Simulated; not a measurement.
## Run report: CdTe, geometry relaxation (part 3 of 3)

Continued. System: CdTe (slab, 10 atoms in the cell). Method: DFT PBE, scalar-relativistic, plane waves, PAW, no spin polarisation; cutoff 420 eV, 8×5×1 k-mesh, Gaussian smearing of 0.05 eV. The structure derives from a Materials Project entry. It belongs to a series of runs on one base structure; here: (1 1 0) slab, atoms relaxed.

Geometry of the input (Å; fractional positions):
```
4.6805  0.0000  0.0000
0.0000  6.6193  0.0000
0.0000  0.0000  24.3611
Cd 0.5000  0.5000  0.3079
Te 0.0000  0.2500  0.3079
Cd 0.0000  0.0000  0.4039
Te 0.5000  0.7500  0.4039
Cd 0.5000  0.5000  0.5000
Te 0.0000  0.2500  0.5000
Cd 0.0000  0.0000  0.5961
Te 0.5000  0.7500  0.5961
Cd 0.5000  0.5000  0.6921
Te 0.0000  0.2500  0.6921
```

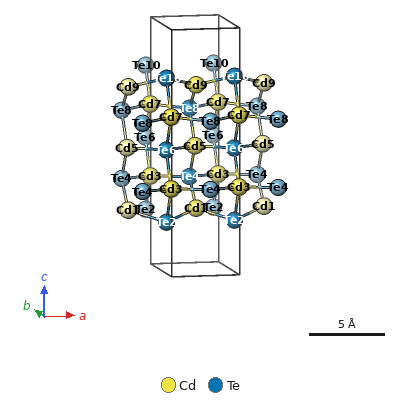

**Figure 1.** The geometry at step 4 of the log (ball-and-stick view of the cell of the calculation, with the vacuum cut short, seen slightly off an axis; neighbours outside the cell are drawn fainter; atoms are numbered from 1 in the order of the input).

### Output, continued
```
  k-point 0: bands = ["-101.6238", "-101.6231", "-101.5430", "-101.5121", "-101.5116", "-62.7531", "-62.7523", "-62.6620", "-62.6612", "-62.6399", "-62.6391", "-62.6128", "-62.6014", "-62.6006", "-62.5872", "-62.5867", "-62.5741", "-62.5736", "-62.5607", "-62.5602", "-35.5029", "-35.5023", "-35.4942", "-35.4941", "-35.4936", "-35.4936", "-35.4668", "-35.4662", "-35.4619", "-35.4613", "-35.4243", "-35.4186", "-35.4181", "-35.4144", "-35.4086", "-35.2642", "-35.2633", "-35.2531", "-35.2522", "-35.2242", "-35.2233", "-35.1896", "-35.1888", "-35.1854", "-35.1846", "-10.3395", "-10.1928", "-9.9540", "-9.8213", "-9.8151", "-7.6890", "-7.6874", "-7.6572", "-7.6458", "-7.5886", "-7.5866", "-7.5784", "-7.5579", "-7.5541", "-7.5403", "-7.5228", "-7.5050", "-7.4965", "-7.4800", "-7.4675", "-7.4468", "-7.4263", "-7.4123", "-7.4084", "-7.3951", "-7.3855", "-7.3770", "-7.2158", "-7.0869", "-6.9938", "-3.4780", "-3.0468", "-2.5275", "-2.1919", "-1.4789", "-1.4141", "-1.0998", "-1.0741", "-0.7569", "-0.5962", "-0.2139", "0.0773", "0.1502", "0.2237", "0.4124", "1.6617", "2.4889", "2.9079", "3.1756", "3.2708", "3.5447", "4.2775", "4.8467", "4.9950", "5.2258", "5.2552", "5.3059", "5.6010", "5.7022", "5.8111", "5.9124", "6.0533", "6.6389"]
  k-point 1: bands = ["-101.6238", "-101.6231", "-101.5430", "-101.5121", "-101.5116", "-62.7531", "-62.7523", "-62.6620", "-62.6612", "-62.6399", "-62.6391", "-62.6128", "-62.6014", "-62.6006", "-62.5872", "-62.5867", "-62.5741", "-62.5737", "-62.5607", "-62.5602", "-35.5029", "-35.5023", "-35.4942", "-35.4941", "-35.4936", "-35.4936", "-35.4668", "-35.4662", "-35.4619", "-35.4613", "-35.4243", "-35.4186", "-35.4181", "-35.4144", "-35.4086", "-35.2642", "-35.2633", "-35.2531", "-35.2522", "-35.2242", "-35.2233", "-35.1896", "-35.1888", "-35.1854", "-35.1846", "-10.3029", "-10.1751", "-9.9719", "-9.8365", "-9.8313", "-7.6813", "-7.6806", "-7.6452", "-7.6390", "-7.5887", "-7.5881", "-7.5799", "-7.5568", "-7.5536", "-7.5437", "-7.5333", "-7.5009", "-7.5002", "-7.4767", "-7.4697", "-7.4419", "-7.4244", "-7.4107", "-7.4085", "-7.3923", "-7.3852", "-7.3568", "-7.2185", "-7.1086", "-7.0650", "-3.3584", "-3.2667", "-2.6618", "-2.0630", "-1.5933", "-1.2769", "-0.9836", "-0.8205", "-0.6710", "-0.5395", "-0.2070", "-0.0174", "0.1183", "0.1216", "0.2247", "2.0838", "2.4029", "2.6935", "3.1043", "3.2158", "3.6058", "4.2882", "4.6785", "5.1433", "5.3372", "5.4576", "5.5180", "5.5191", "5.7812", "5.8381", "5.8803", "6.2145", "6.5412"]
  k-point 2: bands = ["-101.6238", "-101.6231", "-101.5430", "-101.5121", "-101.5116", "-62.7531", "-62.7523", "-62.6620", "-62.6612", "-62.6399", "-62.6391", "-62.6128", "-62.6014", "-62.6006", "-62.5872", "-62.5867", "-62.5741", "-62.5737", "-62.5607", "-62.5602", "-35.5029", "-35.5023", "-35.4942", "-35.4941", "-35.4936", "-35.4936", "-35.4668", "-35.4662", "-35.4619", "-35.4613", "-35.4244", "-35.4186", "-35.4181", "-35.4144", "-35.4086", "-35.2642", "-35.2633", "-35.2531", "-35.2522", "-35.2242", "-35.2233", "-35.1896", "-35.1888", "-35.1854", "-35.1846", "-10.2196", "-10.1420", "-10.0304", "-9.8618", "-9.8556", "-7.6672", "-7.6662", "-7.6251", "-7.6245", "-7.5899", "-7.5872", "-7.5826", "-7.5763", "-7.5630", "-7.5592", "-7.5135", "-7.5030", "-7.4928", "-7.4732", "-7.4723", "-7.4319", "-7.4206", "-7.4093", "-7.3879", "-7.3855", "-7.3855", "-7.3092", "-7.2741", "-7.1592", "-7.1586", "-3.4867", "-3.1547", "-2.8282", "-2.1216", "-1.7610", "-0.7942", "-0.6602", "-0.5302", "-0.4394", "-0.3902", "-0.2133", "-0.1882", "-0.1366", "-0.1244", "-0.0281", "2.3607", "2.3815", "2.7834", "2.8063", "3.1734", "3.8405", "4.3997", "4.4850", "5.1837", "5.2712", "5.5792", "5.6429", "5.6766", "5.8906", "5.9936", "6.0463", "6.2452", "6.4041"]
  k-point 14: bands = ["-101.6238", "-101.6231", "-101.5430", "-101.5121", "-101.5116", "-62.7531", "-62.7523", "-62.6620", "-62.6612", "-62.6399", "-62.6392", "-62.6128", "-62.6014", "-62.6006", "-62.5873", "-62.5868", "-62.5741", "-62.5737", "-62.5607", "-62.5602", "-35.5028", "-35.5023", "-35.4943", "-35.4942", "-35.4937", "-35.4936", "-35.4665", "-35.4659", "-35.4620", "-35.4614", "-35.4240", "-35.4187", "-35.4183", "-35.4144", "-35.4085", "-35.2639", "-35.2630", "-35.2532", "-35.2523", "-35.2245", "-35.2236", "-35.1896", "-35.1888", "-35.1854", "-35.1845", "-10.0902", "-10.0335", "-9.9371", "-9.7453", "-9.7386", "-7.6425", "-7.6351", "-7.6115", "-7.5810", "-7.5633", "-7.5626", "-7.5601", "-7.5472", "-7.5388", "-7.5230", "-7.5066", "-7.4977", "-7.4927", "-7.4690", "-7.4303", "-7.4302", "-7.4128", "-7.4110", "-7.3879", "-7.3827", "-7.1000", "-7.0770", "-7.0591", "-6.9991", "-6.9820", "-3.6798", "-3.3937", "-3.3675", "-3.3352", "-3.1399", "-1.5478", "-1.5174", "-1.3640", "-1.1252", "-0.8464", "-0.7713", "-0.7445", "-0.4915", "-0.2041", "-0.1761", "2.5287", "2.9275", "3.2221", "3.6917", "3.9552", "3.9953", "4.2911", "5.0161", "5.2865", "5.5256", "5.8998", "6.0976", "6.1357", "6.2742", "6.3894", "6.9441", "6.9838", "7.1900"]
--- Relaxed structure (6 steps of the walk, 6 accepted, 0 SCFs on fresh bases) ---
  F+E_penalty+E_count = -76175.90372383 eV   max|allowed force component| = 1.604e-2 eV/Å
  atoms:
    - { symbol: Cd, position: [0.49999999999999994, 0.44617259266974796, 0.33175352011113785] }
    - { symbol: Te, position: [-3.721221267874107e-18, 0.24483402374124966, 0.3000250011146821] }
    - { symbol: Cd, position: [-6.182675815439155e-18, 0.024477014652659723, 0.39988548638772176] }
    - { symbol: Te, position: [0.49999999999999994, 0.77111248080103, 0.40542360317841286] }
    - { symbol: Cd, position: [0.49999999999999994, 0.51468006125473, 0.49999676013238964] }
    - { symbol: Te, position: [-1.896679766460111e-18, 0.2620929244309704, 0.500003497784815] }
    - { symbol: Cd, position: [-1.5094024099722173e-18, 0.024485333520181035, 0.6001066622684399] }
    - { symbol: Te, position: [0.49999999999999994, 0.7711178159860449, 0.5945827235777481] }
    - { symbol: Cd, position: [0.49999999999999994, 0.4461857388297818, 0.6682452963035747] }
    - { symbol: Te, position: [5.343594647648387e-18, 0.24484201411360385, 0.6999774491410784] }
```

### Trajectory as extended XYZ (Å, eV, eV/Å), 6 frames, from step=1 to step=6
```
10
Lattice="4.6805 0.0000 0.0000 0.0000 6.6193 0.0000 0.0000 0.0000 24.3611" Properties=species:S:1:pos:R:3:forces:R:3 step=1 energy=-76175.05359
Cd    2.3403    3.3096    7.5000    0.0000  -0.7387   0.7160
Te    0.0000    1.6548    7.5000    0.0000   0.3409  -0.6411
Cd    0.0000    0.0000    9.8403    0.0000   0.1949   0.0201
Te    2.3403    4.9644    9.8403    0.0000   0.2843  -0.1781
Cd    2.3403    3.3096   12.1805    0.0000  -0.2051   0.0000
Te    0.0000    1.6548   12.1805    0.0000   0.0424   0.0000
Cd    0.0000    0.0000   14.5208    0.0000   0.1948  -0.0200
Te    2.3403    4.9644   14.5208    0.0000   0.2843   0.1781
Cd    2.3403    3.3096   16.8611    0.0000  -0.7388  -0.7159
Te    0.0000    1.6548   16.8611    0.0000   0.3409   0.6411
10
Lattice="4.6805 0.0000 0.0000 0.0000 6.6193 0.0000 0.0000 0.0000 24.3611" Properties=species:S:1:pos:R:3:forces:R:3 step=2 energy=-76175.52912
Cd    2.3403    3.1810    7.6464    0.0000  -0.3024   0.5297
Te    0.0000    1.6636    7.3830    0.0000  -0.0252  -0.2781
Cd    0.0000    0.0616    9.8160    0.0000   0.1554  -0.1888
Te    2.3403    5.0233    9.8292    0.0000   0.0686  -0.0236
Cd    2.3403    3.2965   12.1805    0.0000   0.1334   0.0000
Te    0.0000    1.6665   12.1805    0.0000   0.0744   0.0000
Cd    0.0000    0.0616   14.5450    0.0000   0.1554   0.1889
Te    2.3403    5.0233   14.5318    0.0000   0.0686   0.0235
Cd    2.3403    3.1810   16.7147    0.0000  -0.3025  -0.5297
Te    0.0000    1.6636   16.9780    0.0000  -0.0253   0.2781
10
Lattice="4.6805 0.0000 0.0000 0.0000 6.6193 0.0000 0.0000 0.0000 24.3611" Properties=species:S:1:pos:R:3:forces:R:3 step=3 energy=-76175.78377
Cd    2.3403    3.0784    7.8121    0.0000  -0.1382   0.3213
Te    0.0000    1.6356    7.3106    0.0000  -0.0534  -0.0890
Cd    0.0000    0.1090    9.7722    0.0000   0.1356  -0.1388
Te    2.3403    5.0635    9.8371    0.0000  -0.0019   0.0037
Cd    2.3403    3.3483   12.1805    0.0000   0.1076  -0.0004
Te    0.0000    1.7007   12.1805    0.0000   0.0080   0.0004
Cd    0.0000    0.1090   14.5889    0.0000   0.1356   0.1381
Te    2.3403    5.0635   14.5240    0.0000  -0.0019  -0.0029
Cd    2.3403    3.0784   16.5489    0.0000  -0.1378  -0.3217
Te    0.0000    1.6356   17.0505    0.0000  -0.0533   0.0894
10
Lattice="4.6805 0.0000 0.0000 0.0000 6.6193 0.0000 0.0000 0.0000 24.3611" Properties=species:S:1:pos:R:3:forces:R:3 step=4 energy=-76175.89347
Cd    2.3403    2.9920    7.9869    0.0000  -0.0507   0.0916
Te    0.0000    1.6164    7.2824    0.0000   0.0157   0.0000
Cd    0.0000    0.1575    9.7330    0.0000   0.0085  -0.0263
Te    2.3403    5.0929    9.8588    0.0000  -0.0035  -0.0034
Cd    2.3403    3.3878   12.1804    0.0000   0.0438   0.0000
Te    0.0000    1.7165   12.1806    0.0000   0.0163   0.0001
Cd    0.0000    0.1576   14.6279    0.0000   0.0085   0.0262
Te    2.3403    5.0929   14.5024    0.0000  -0.0034   0.0034
Cd    2.3403    2.9921   16.3741    0.0000  -0.0508  -0.0915
Te    0.0000    1.6165   17.0787    0.0000   0.0157   0.0000
10
Lattice="4.6805 0.0000 0.0000 0.0000 6.6193 0.0000 0.0000 0.0000 24.3611" Properties=species:S:1:pos:R:3:forces:R:3 step=5 energy=-76175.90372
Cd    2.3403    2.9533    8.0819    0.0000  -0.0096  -0.0088
Te    0.0000    1.6206    7.3089    0.0000   0.0072  -0.0119
Cd    0.0000    0.1620    9.7416    0.0000  -0.0105   0.0098
Te    2.3403    5.1042    9.8765    0.0000   0.0160  -0.0119
Cd    2.3403    3.4068   12.1804    0.0000   0.0050   0.0009
Te    0.0000    1.7349   12.1806    0.0000  -0.0102  -0.0010
Cd    0.0000    0.1621   14.6192    0.0000  -0.0106  -0.0081
Te    2.3403    5.1042   14.4847    0.0000   0.0160   0.0105
Cd    2.3403    2.9534   16.2792    0.0000  -0.0103   0.0095
Te    0.0000    1.6207   17.0522    0.0000   0.0070   0.0109
10
Lattice="4.6805 0.0000 0.0000 0.0000 6.6193 0.0000 0.0000 0.0000 24.3611" Properties=species:S:1:pos:R:3:forces:R:3 step=6 energy=-76175.90372
Cd    2.3403    2.9533    8.0819    0.0000  -0.0096  -0.0088
Te    0.0000    1.6206    7.3089    0.0000   0.0071  -0.0118
Cd    0.0000    0.1620    9.7416    0.0000  -0.0105   0.0098
Te    2.3403    5.1042    9.8765    0.0000   0.0160  -0.0119
Cd    2.3403    3.4068   12.1804    0.0000   0.0050   0.0009
Te    0.0000    1.7349   12.1806    0.0000  -0.0102  -0.0010
Cd    0.0000    0.1621   14.6192    0.0000  -0.0106  -0.0082
Te    2.3403    5.1042   14.4847    0.0000   0.0160   0.0105
Cd    2.3403    2.9534   16.2792    0.0000  -0.0103   0.0095
Te    0.0000    1.6207   17.0522    0.0000   0.0070   0.0109
```

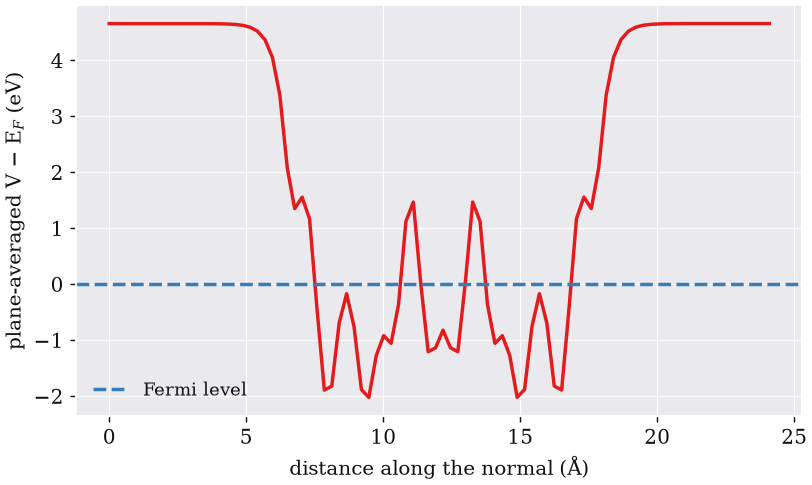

**Figure 2.** Plane average of the electrostatic potential energy of an electron across the cell, from the Fermi level. The vacuum level lies 4.66 eV above the Fermi level.

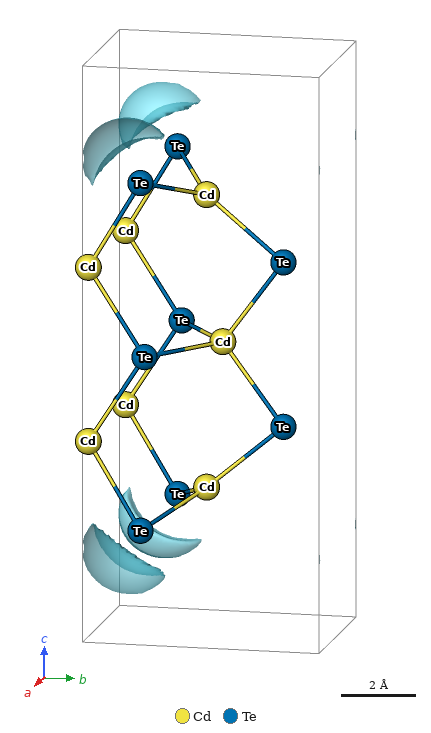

**Figure 3.** Isosurface of the electron localisation function at 0.75 (cyan), seen slightly off an axis. Core shells and regions of very low density are left out. Sticks mark near contacts. Counts are for one cell; the picture repeats the cell along the surface.  Values along some short contacts: Cd–Te (2.80 Å): the ELF is about 0.50 at the midpoint. Cd–Te (2.86 Å): the ELF peaks at about 0.65 in the valence shell of Te, 1.2 Å from its nucleus, and drops to about 0.15 between the two atoms. The fields are those of the smooth PAW valence density.

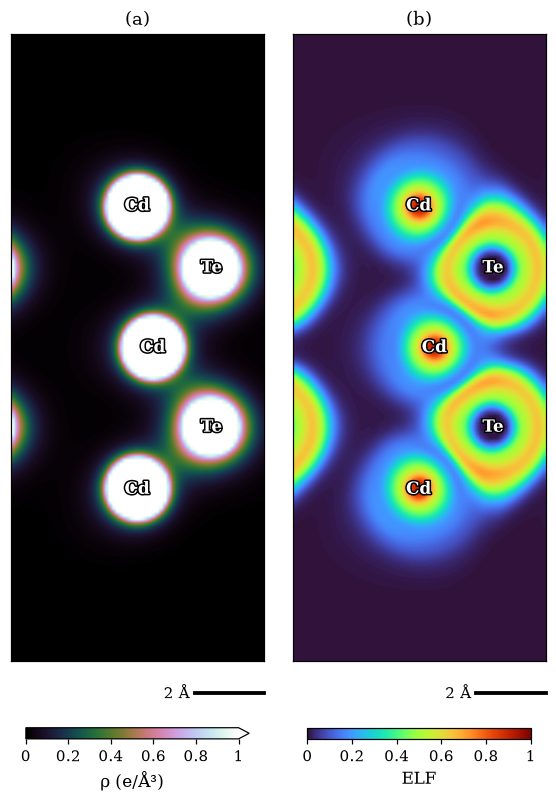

**Figure 4.** (a) valence charge density (pseudo); (b) electron localisation function on the (100) plane of the calculation cell, a cut from vacuum to vacuum. Atoms in the plane: Cd and Te. Cd–Te (2.80 Å): ρ at the midpoint is about 0.36 e/Å³; the ELF is about 0.50 at the midpoint. Cd–Te (2.86 Å): ρ at the midpoint is about 0.32 e/Å³; the ELF peaks at about 0.65 in the valence shell of Te, 1.2 Å from its nucleus, and drops to about 0.15 between the two atoms. The density dies away to nearly zero in the vacuum. The strong features right at Cd lie inside the PAW spheres (semicore, d or f shells) and say nothing about bonding.

Cost: the PBE relaxation behind this (10 atoms in its input) needed 1.8 min of wall time on 4 threads of Intel Xeon 6975P-C (Granite Rapids), with a peak memory of 2.4 GiB. Command: `dft run input.yaml --threads 4 --pin off --max-ram 8192MiB --backend cpu --events-out ev --progress --plain --runs-dir out`. The host was shared with other jobs. The program was a development build.
